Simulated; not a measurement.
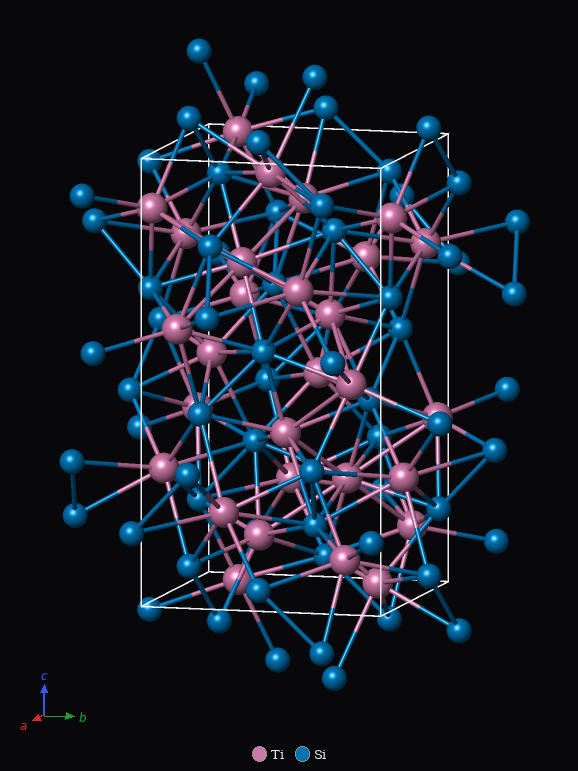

View slightly off an axis, drawn as a ball-and-stick model. The box is the conventional unit cell; atoms on or close to its faces, edges and corners are drawn wherever they repeat. A few atoms beyond the faces are included. Cell: a = 6.689 Å, b = 6.689 Å, c = 12.158 Å, α = 90.00°, β = 90.00°, γ = 90.00°.

- The compound is Ti₅Si₄.
- Its lattice is primitive tetragonal, its space group P4_12_12 (No. 92).
- The cell comprises 4 formula units: 20 Ti, 16 Si.
- Coordination numbers (contacts within bonding distance): Ti 7 to 10 (mean 8.0) and Si 9. Some metal-metal contacts may not be counted.

The cell started as a structure listed in the Materials Project. Earlier steps of the study may have refined or changed the cell and positions. It was run through an electronic-structure code as a DFT input.

Cost: the PBE single point behind this (36 atoms in its input) took 38 s on 4 threads of Arm Neoverse V1, with a peak memory of 2.4 GiB. The host was shared, and the program was a development build.
